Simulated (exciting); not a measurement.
## A series of single points on LaH$_{3}$

System: LaH$_{3}$ (Fm-3m, 4 atoms in the cell).
Method: Kohn-Sham DFT of a periodic cell, PBEsol, all-electron LAPW+lo, shipped species files, no spin polarisation (exciting sodium).

The 7 runs differ only in the geometry, by an even scaling of the cell at fixed fractional positions. The structure derives from a Materials Project entry.

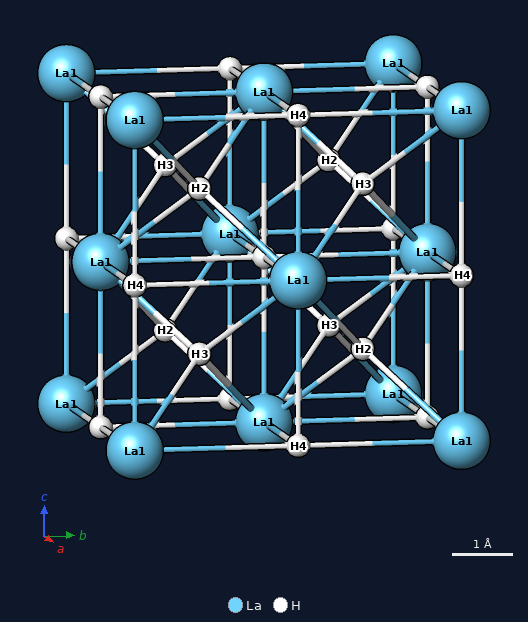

Figure 1. The structure of run 4 (ball-and-stick view of the cell 4 times as large as that of the calculation, set on its symmetry axes, seen slightly off an axis; atoms are numbered from 1 in the order of the input). An atom can appear more than once, as a periodic image.

### Input of run 4
```
<input>
  <title>LaH3</title>
  <structure speciespath="./" tshift="false">
    <crystal scale="1">
      <basevect>0.000000000000 5.265683012398 5.265683012398</basevect>
      <basevect>5.265683012398 0.000000000000 5.265683012398</basevect>
      <basevect>5.265683012398 5.265683012398 0.000000000000</basevect>
    </crystal>
    <species speciesfile="La.xml" rmt="2.3">
      <atom coord="0.000000000000 0.000000000000 0.000000000000"/>
    </species>
    <species speciesfile="H.xml" rmt="1.1">
      <atom coord="0.250000000000 0.250000000000 0.250000000000"/>
      <atom coord="0.750000000000 0.750000000000 0.750000000000"/>
      <atom coord="0.500000000000 0.500000000000 0.500000000000"/>
    </species>
  </structure>
  <groundstate do="fromscratch" ngridk="8 8 8" rgkmax="5" gmaxvr="14" lmaxapw="10" lmaxmat="10" lmaxvr="8" xctype="GGA_PBE_SOL" stype="Fermi Dirac" swidth="0.00183747" nempty="20" ValenceRelativity="zora" epsengy="1e-05" epspot="1e-05" maxscl="60" tforce="true" outputlevel="normal"/>
</input>
```

Command:
```bash
OMP_NUM_THREADS=1 exciting_smp
```

Lattice vectors (Å) and fractional positions of run 4:
```
   0.000000    2.786479    2.786479
   2.786479    0.000000    2.786479
   2.786479    2.786479    0.000000
La  0.000000  0.000000  0.000000
H   0.250000  0.250000  0.250000
H   0.750000  0.750000  0.750000
H   0.500000  0.500000  0.500000
```

Run 3 has the same physical settings and fractional positions; its lattice vectors (Å) are:
```
   0.000000    2.767778    2.767778
   2.767778    0.000000    2.767778
   2.767778    2.767778    0.000000
```

### Results, with one run withheld

| run | volume per atom (Å³) | free energy per atom, from the lowest run given (meV) |
| --- | --- | --- |
| 1 | 10.169 | 1.75 |
| 2 | 10.385 | 0.00 |
| 3 | 10.601 | ? |
| 4 | 10.818 | 3.69 |
| 5 | 11.034 | 8.60 |
| 6 | 11.250 | 15.33 |
| 7 | 11.467 | 23.66 |

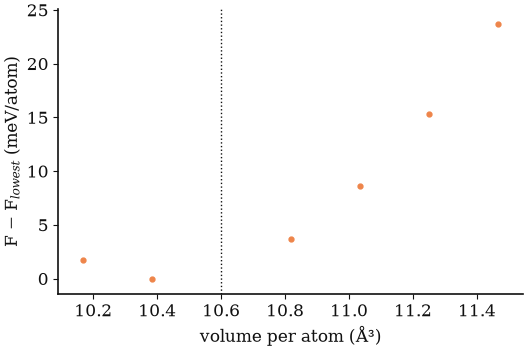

Figure 2. Free energy per atom of the runs given; the dotted line marks run 3.

Fit the runs given and predict run 3.

A cubic polynomial in V^(−2/3) (the Birch–Murnaghan form), fitted to the 6 runs given, misses them by at most 0.01 meV per atom. With x = V^(−2/3) − 0.20419 Å⁻², it reads F = 4.0586 − 1532.6 x + 1.4258e+05 x² + 1.116e+05 x³ (meV per atom). At run 3 it gives 0.73 meV per atom, and the run itself gives 0.85. The fit has its minimum at 10.426 Å³ per atom, where V d²F/dV² gives 86.6 GPa: the bulk modulus at this level, since symmetry fixes the shape and the positions.

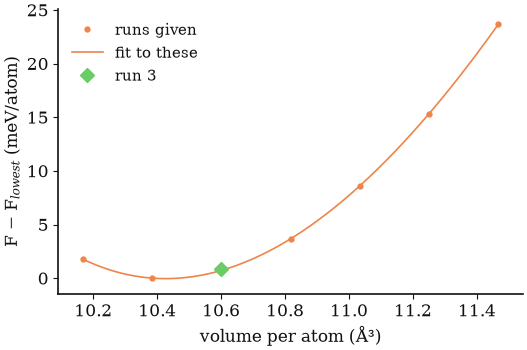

Figure 3. The fit and the withheld run.

### Some lines of the output (run 3)
```
[...]
 Total energy                               :     -8496.21150380
 Fermi energy                               :         0.34647319
 DOS at Fermi energy (states/Ha/cell)       :         2.04947090
 Absolute change in total energy   (target) :  0.111505E-03  ( 0.100000E-04)
 Total energy                               :     -8496.21149404
 Fermi energy                               :         0.34647318
 DOS at Fermi energy (states/Ha/cell)       :         2.04946401
 Absolute change in total energy   (target) :  0.975425E-05  ( 0.100000E-04)
 Total energy                               :     -8496.21149883
 DOS at Fermi energy (states/Ha/cell)       :         2.04946780
 Absolute change in total energy   (target) :  0.479007E-05  ( 0.100000E-04)
 Total energy                               :     -8496.21147735
 Fermi energy                               :         0.34647320
 DOS at Fermi energy (states/Ha/cell)       :         2.04947199
```

Wall times with 4 atoms in the input: PBEsol equation of state (6 runs), 3.1 to 3.9 min each; PBEsol single point, 3.9 min. They ran on one thread of Arm Neoverse V1. This isn't a like-for-like benchmark. The hosts were shared with other jobs.
